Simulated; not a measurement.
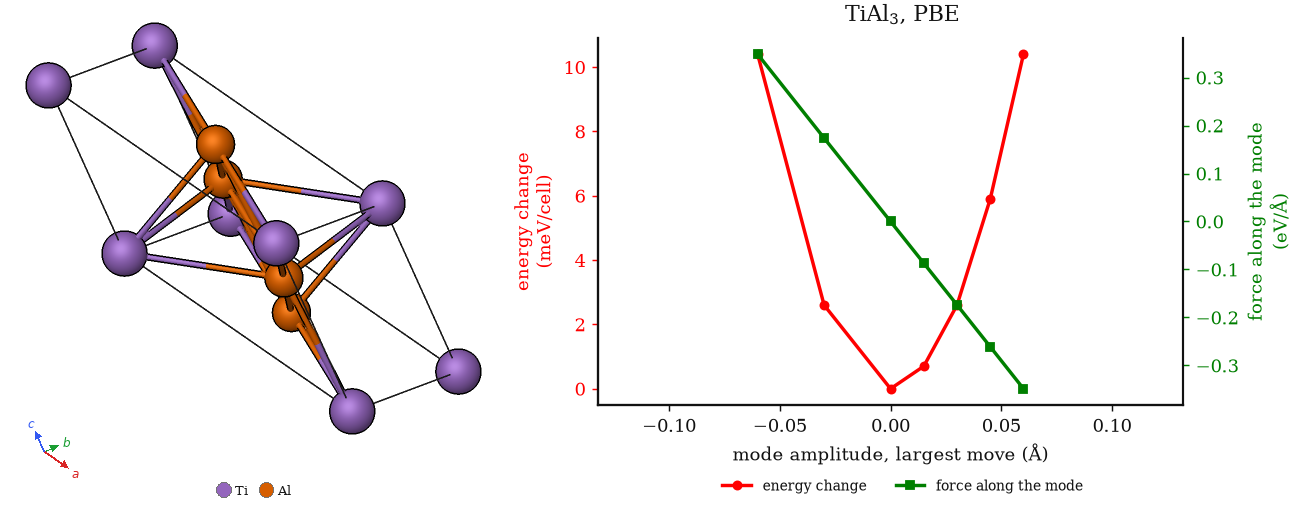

The picture above shows the energy change and force along the mode against mode amplitude for TiAl₃, space group I4/mmm (No. 139). The cell is drawn beside the plot.

Structure:
```
CELL_PARAMETERS angstrom
-1.92267 1.92267 4.31140
1.92267 -1.92267 4.31140
1.92267 1.92267 -4.31140
ATOMIC_POSITIONS crystal
Ti 0.00000 0.00000 0.00000
Al 0.50000 0.50000 0.00000
Al 0.75000 0.25000 0.50000
Al 0.25000 0.75000 0.50000
```

Displacement pattern for amplitude 1 (x, y, z for each atom, in the order of the cell):
```csv
atom,x,y,z
Ti1,0.00,0.00,-0.54
Al2,0.00,0.00,1.00
Al3,0.00,0.00,-0.02
Al4,0.00,0.00,-0.02
```

How it was computed, with an electronic-structure code: a normal mode of the cell frozen into a crystal at growing amplitude, by plane-wave density functional theory with PAW datasets, free energies less that of the undisturbed cell; scalar-relativistic. Level: PBE, no spin polarisation.

wave cutoff 420 eV; k mesh 18×18×18; occupations Gaussian; smearing width 0.15 eV; k shift (0, 0, 0) (mesh steps); start relaxed.

The points at mode amplitude −0.09, −0.03, 0.06 and 0.12 follow from computed ones by symmetry.

The points at mode amplitude −0.120 Å, −0.090 Å, 0.075 Å, 0.090 Å, 0.105 Å and 0.120 Å are left out of the plot. What values does the calculation give there?

| mode amplitude, largest move (Å) | energy change (meV/cell) | force along the mode (eV/Å) |
| --- | --- | --- |
| −0.120 | 42.0 | 0.70 |
| −0.090 | 23.5 | 0.53 |
| 0.075 | 16.3 | −0.44 |
| 0.090 | 23.5 | −0.53 |
| 0.105 | 32.1 | −0.61 |
| 0.120 | 42.0 | −0.70 |

Timing: 9 of the runs behind this (PBE single point; inputs of 4 atoms) took 29 to 57 s of wall time each (median 30 s), on 1 to 2 threads of Arm Neoverse V1 or Intel Xeon at 2.5 GHz (Skylake/Cascade Lake). Launch command of the longest: `dft run input.yaml --threads 1 --pin off --max-ram 2560MiB --backend cpu --events-out ev --progress --plain --runs-dir out`. The hosts were shared, so the times are rough. The program was a development build.
